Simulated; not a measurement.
Single-point calculation, with input and output: Zr16O33 (charge −1) (part 3 of 3)

Zr16O33 (defect cell, 49 atoms in the cell, total charge −1); DFT PBE, scalar-relativistic, plane waves, PAW, spin-polarised; cutoff 420 eV, 2×2×1 k-mesh, Gaussian smearing of 0.05 eV, collinear spins. The structure derives from a Materials Project entry.

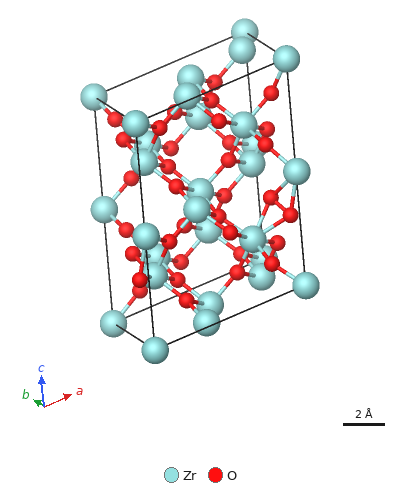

Figure 1. The structure (ball-and-stick view of the cell of the calculation, seen slightly off an axis). An atom can appear more than once, as a periodic image.

**What the program printed, continued**
```
--- Löwdin populations: 49 sites ---
  site symbol       q [e]    m [muB]
     0     Zr     10.5673    -0.0027
     1     Zr     10.5796    -0.0181
     2     Zr     10.5721    -0.0112
     3     Zr     10.5786    -0.0154
     4     Zr     10.5743    -0.0151
     5     Zr     10.5746    -0.0111
     6     Zr     10.5752    -0.0178
     7     Zr     10.5701    -0.0027
     8     Zr     10.5856    -0.0206
     9     Zr     10.6051    -0.0204
    10     Zr     10.5839    -0.0222
    11     Zr     10.5840    -0.0196
    12     Zr     10.5818    -0.0197
    13     Zr     10.5875    -0.0218
    14     Zr     10.5812    -0.0216
    15     Zr     10.5820    -0.0198
    16      O      6.6933     0.0009
    17      O      6.6891     0.0010
    18      O      6.6914     0.0006
    19      O      6.6906     0.0013
    20      O      6.6935     0.0013
    21      O      6.6868     0.0006
    22      O      6.6921     0.0011
    23      O      6.6890     0.0009
    24      O      6.6877     0.0007
    25      O      6.6822     0.0010
    26      O      6.6907     0.0008
    27      O      6.6817     0.0010
    28      O      6.6879     0.0010
    29      O      6.6922     0.0007
    30      O      6.6887     0.0010
    31      O      6.6898     0.0007
    32      O      6.6807     0.0010
    33      O      6.3693    -0.0300
    34      O      6.6687     0.0011
    35      O      6.7004    -0.0005
    36      O      6.6810    -0.0001
    37      O      6.6867     0.0012
    38      O      6.6678     0.0011
    39      O      6.6992    -0.0004
    40      O      6.6836    -0.0002
    41      O      6.6834     0.0010
    42      O      6.6814     0.0007
    43      O      6.6803     0.0006
    44      O      6.6930     0.0010
    45      O      6.6822    -0.0003
    46      O      6.6913     0.0003
    47      O      6.6902     0.0003
    48      O      6.3694    -0.0301
  spilling = 0.004302 (of n_electrons = 391.000000)
--- Bader charges: 49 sites ---
  site symbol  charge [e]  shift [e]    m [muB]
     0     Zr      2.5644     0.0008    -0.0022
     1     Zr      2.5567     0.0008    -0.0140
     2     Zr      2.5657     0.0004    -0.0103
     3     Zr      2.5579     0.0008    -0.0110
     4     Zr      2.5584     0.0007    -0.0109
     5     Zr      2.5657     0.0004    -0.0102
     6     Zr      2.5575     0.0008    -0.0137
     7     Zr      2.5638     0.0008    -0.0023
     8     Zr      2.5498     0.0008    -0.0159
     9     Zr      2.5424     0.0005    -0.0164
    10     Zr      2.5497     0.0007    -0.0170
    11     Zr      2.5498     0.0008    -0.0149
    12     Zr      2.5514     0.0008    -0.0152
    13     Zr      2.5487     0.0008    -0.0168
    14     Zr      2.5511     0.0008    -0.0166
    15     Zr      2.5506     0.0008    -0.0152
    16      O     -1.3052     0.0004    -0.0014
    17      O     -1.3068     0.0004    -0.0014
    18      O     -1.3101     0.0004    -0.0014
    19      O     -1.3069     0.0003    -0.0015
    20      O     -1.3111     0.0004    -0.0014
    21      O     -1.3062     0.0004    -0.0014
    22      O     -1.3112     0.0004    -0.0013
    23      O     -1.3012     0.0004    -0.0014
    24      O     -1.3073     0.0004    -0.0016
    25      O     -1.3028     0.0004    -0.0014
    26      O     -1.3071     0.0004    -0.0015
    27      O     -1.3016     0.0004    -0.0016
    28      O     -1.3075     0.0004    -0.0016
    29      O     -1.3077     0.0003    -0.0016
    30      O     -1.3086     0.0004    -0.0015
    31      O     -1.3085     0.0004    -0.0016
    32      O     -1.3024     0.0004    -0.0010
    33      O     -0.7125     0.0004    -0.0294
    34      O     -1.2968     0.0005    -0.0011
    35      O     -1.3121     0.0003    -0.0023
    36      O     -1.3012     0.0004    -0.0003
    37      O     -1.3096     0.0004    -0.0012
    38      O     -1.2963     0.0005    -0.0011
    39      O     -1.3114     0.0003    -0.0023
    40      O     -1.2977     0.0004    -0.0008
    41      O     -1.3049     0.0003    -0.0013
    42      O     -1.2972     0.0004    -0.0015
    43      O     -1.2965     0.0004    -0.0015
    44      O     -1.3093     0.0004    -0.0012
    45      O     -1.2977     0.0004    -0.0008
    46      O     -1.3081     0.0004    -0.0010
    47      O     -1.3076     0.0004    -0.0010
    48      O     -0.7123     0.0004    -0.0295
  estimated error of the sums over rays = 4.9e-4 e
```

**Summary**

| quantity | value |
| --- | --- |
| outcome | converged |
| electrons treated | 391 |
| free energy | −85736.9029 eV |
| Fermi energy | 11.530 eV |
| gap on the k-point mesh | none (metallic) |
| net moment of the cell | −0.30 μB |
| integrated absolute moment | 0.35 μB |
| largest force (length of the vector) | 1.027 eV/Å |
| hardware | 4 threads of AMD EPYC (Zen 3), 32 GiB of memory available, shared host |
| wall time | 2.8 min (CPU time 11 min) |
| peak memory | 3.6 GiB |

**Remarks**

The cell is charged and computed with a neutralising background, so its energy and pressure depend on the cell and aren't those of a real crystal. The k-point mesh is coarse for a cell of this size, so the results may not be converged.
